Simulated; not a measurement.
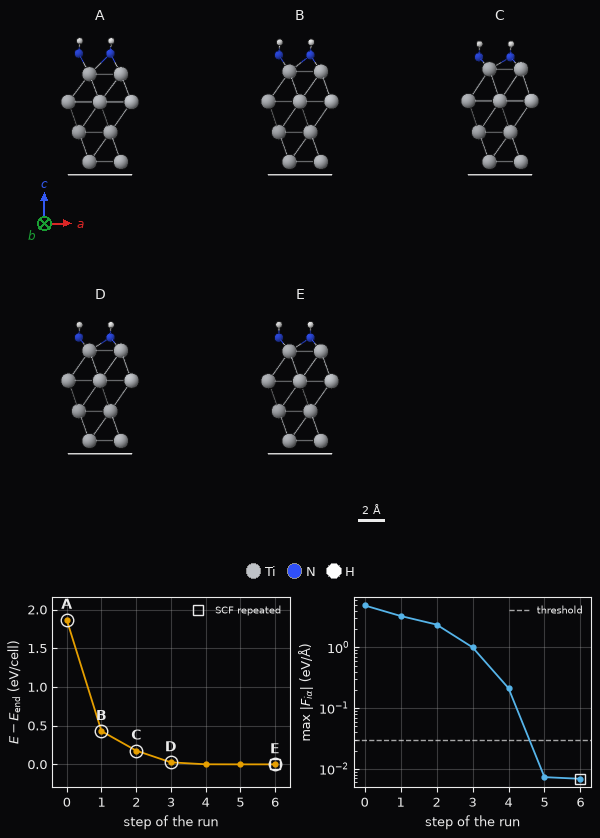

Frames of a constrained relaxation of a slab of composition Ti₄HN (cut from the Fm-3m phase), marked on the history of the run. A ball-and-stick model of the 2 × 2 repeat of the cell, outlined in the plane, without the vacuum, seen along the b axis.

Case: NH put at a hollow Ti-Ti-Ti site. The slab is the (1 1 1) face of Ti with NH on it. 2 atoms are held fixed.

The calculation used DFT PBEsol, scalar-relativistic, plane waves, PAW. Settings: plane-wave cutoff 420 eV; k-point mesh 12 × 12 × 1; occupations gaussian; smearing width 0.1 eV; no spin polarisation; dipole correction; atoms relaxed in a fixed cell; force threshold 0.03 eV/Å; at most 70 steps.

What happens along the run?

Answer. The H atom moves most: 0.42 Å at 26° to the normal (−c side). By element the largest moves are H 0.42 Å, N 0.40 Å, Ti 0.15 Å. The cell stays as it was. Some distances before and after: N–Ti 2.316 → 1.972 Å, Ti–Ti 2.744 → 2.875 Å, Ti–Ti 2.899 → 2.883 Å, H–N 1.020 → 1.026 Å. Bond angles that change, for instance: Ti–N–H 141.0° → 123.1°, Ti–N–Ti 76.5° → 93.3°, Ti–N–H 137.1° → 123.0°. Over 5 accepted moves (6 points after the start) the energy falls by 1.868 eV per cell of the calculation. The largest force component left free by the constraints goes from 4.9 to 0.0069 eV/Å. 1 step only repeated the SCF at the same geometry. Cost: 3.2 min on 2 threads of Arm Neoverse V1, with other jobs on the host, peak memory 0.67 GiB. From step 0 to 1: a Ti atom moves most (0.20 Å), energy −1.438 eV per cell of the calculation. From step 1 to 2: a Ti atom moves most (0.20 Å), energy −0.252 eV per cell of the calculation. From step 2 to 3: a Ti atom moves most (0.20 Å), energy −0.151 eV per cell of the calculation. From step 3 to 6: the H atom moves most (0.11 Å), energy −25.9 meV per cell of the calculation.

```tsv
step	E − E(0), meV/atom	largest force component, eV/Å	note
0	0.00	4.9041	
1	-239.69	3.2879	
2	-281.73	2.3737	
3	-306.94	1.0020	
4	-311.12	0.2130	
5	-311.26	0.0073	
6	-311.26	0.0069	same geometry, SCF repeated
```

Limits of the set-up: the periodic images lie only 2.9 Å apart, so the values are limited by the cell's size.
